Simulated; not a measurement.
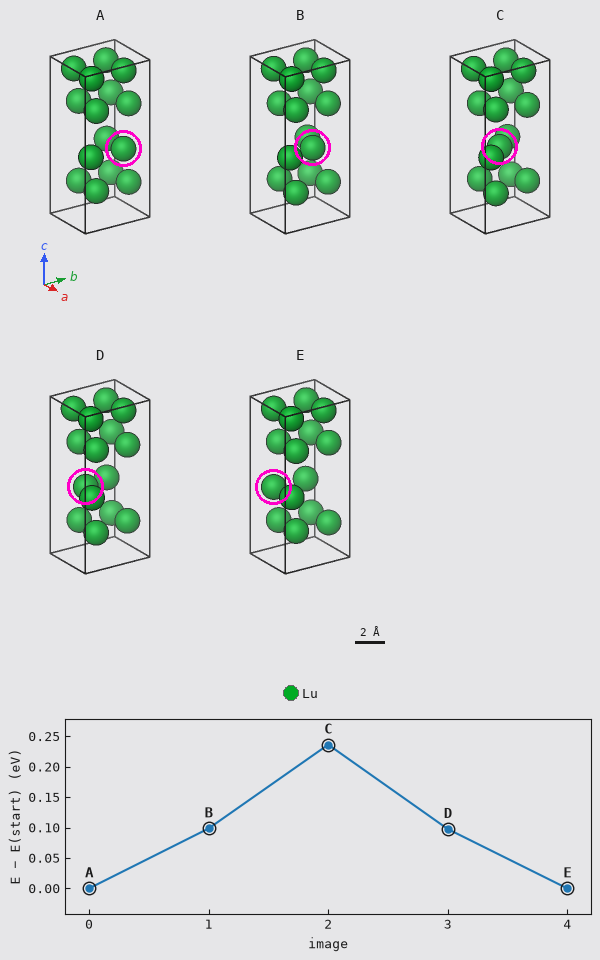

A nudged-elastic-band calculation for a defect cell of composition Lu with a Lu vacancy (15 atoms in the cell). Images are numbered from 0 (start) to 4 (end). Frames A to E are images 0, 1, 2, 3, 4. Style: spheres-only. Shown: the reduced simulation cell (origin moved), slightly off an axis. The moving atom is ringed, with any periodic copies. Lengths and directions refer to the drawn axes.

The calculation used DFT, PAW plane waves, PBE.

Input
```yaml
crystal:
  lattice:
    - [3.574632, 6.191442, 0.0]
    - [-3.574632, 6.191442, 0.0]
    - [0.0, 0.0, 11.341956]
  atoms:
    - { symbol: Lu, position: [0.16834606, 0.16508344, 0.12633229] }
    - { symbol: Lu, position: [0.16827421, 0.16433546, 0.62352108] }
    - { symbol: Lu, position: [0.33457425, 0.33195864, 0.87272351] }
    - { symbol: Lu, position: [0.16782627, 0.66544486, 0.1249711] }
    - { symbol: Lu, position: [0.33709128, 0.83207907, 0.37524303] }
    - { symbol: Lu, position: [0.16611167, 0.66906801, 0.62673507] }
    - { symbol: Lu, position: [0.33505586, 0.83207696, 0.87830577] }
    - { symbol: Lu, position: [0.66529135, 0.16928172, 0.1239279] }
    - { symbol: Lu, position: [0.83541457, 0.3352877, 0.3763945] }
    - { symbol: Lu, position: [0.67184187, 0.16536336, 0.62652947] }
    - { symbol: Lu, position: [0.83376327, 0.32752433, 0.87479055] }
    - { symbol: Lu, position: [0.67152385, 0.66456007, 0.12613641] }
    - { symbol: Lu, position: [0.83003418, 0.83734134, 0.37663588] }
    - { symbol: Lu, position: [0.66440287, 0.66948284, 0.62569921] }
    - { symbol: Lu, position: [0.83950945, 0.826396, 0.88001849] }
kpoints:
  mp_grid: { grid: [2, 2, 2] }
magnetization:
  spin_polarized: false
scf:
  occupations: { method: gaussian, width: 0.1 }
hamiltonian:
  pseudopotentials: { kind: paw }
  xc: pbe
basis:
  ecutwfc: 420
neb:
  images: 3
  relax_end_points: true
  climbing: true
  f_tol: 0.1
  max_iterations: 40
  order_check: false
  final_atoms:
    - { symbol: Lu, position: [0.16834606, 0.16508344, 0.12633229] }
    - { symbol: Lu, position: [0.16827421, 0.16433546, 0.62352108] }
    - { symbol: Lu, position: [0.33457425, 0.33195864, 0.87272351] }
    - { symbol: Lu, position: [0.16782627, 0.66544486, 0.1249711] }
    - { symbol: Lu, position: [0.33709128, 0.83207907, 0.37524303] }
    - { symbol: Lu, position: [0.16611167, 0.66906801, 0.62673507] }
    - { symbol: Lu, position: [0.33505586, 0.83207696, 0.87830577] }
    - { symbol: Lu, position: [0.66529135, 0.16928172, 0.1239279] }
    - { symbol: Lu, position: [0.83541457, 0.3352877, 0.3763945] }
    - { symbol: Lu, position: [0.67184187, 0.16536336, 0.62652947] }
    - { symbol: Lu, position: [0.83376327, 0.32752433, 0.87479055] }
    - { symbol: Lu, position: [0.67152385, 0.66456007, 0.12613641] }
    - { symbol: Lu, position: [0.33179641, 1.33569154, 0.37857511] }
    - { symbol: Lu, position: [0.66440287, 0.66948284, 0.62569921] }
    - { symbol: Lu, position: [0.83950945, 0.826396, 0.88001849] }
```

Launched with:
```bash
dft run input.yaml --threads 4 --pin off --max-ram 8192MiB --backend cpu --events-out ev --progress --plain --runs-dir out
```

**What happens along the path, and what is the barrier?**

The two ends have the same energy, and the highest point, image 2, lies 0.236 eV above the start. It is a vacancy jump: a nearby atom moves into the empty site and leaves its own site empty. A Lu atom travels furthest, 3.56 Å from end to end, along [−1 −1 0], on a path that bends up to 0.32 Å away from the straight line. At the highest image its nearest neighbour (Lu) is 3.31 Å away, against 3.49 Å at the start, and the surrounding atoms stand up to 0.58 Å off the mean of their end positions. The band converged in 6 iterations. The largest component of the band force went from 1.1 to 0.084 eV/Å. The climbing image converged on the top of the path. Its curvatures weren't checked. The force threshold of 0.1 eV/Å is loose, so the barrier is approximate.

Limits of the set-up: the k-point mesh may be coarse for a cell with partly filled bands; the periodic images lie only 7.1 Å apart, so the values are limited by the cell's size.

The run behind this (15 atoms in its input) took 12 min on 4 threads of Arm Neoverse V1, with a peak memory of 3.8 GiB. The host was shared with other jobs. The program was a development build.
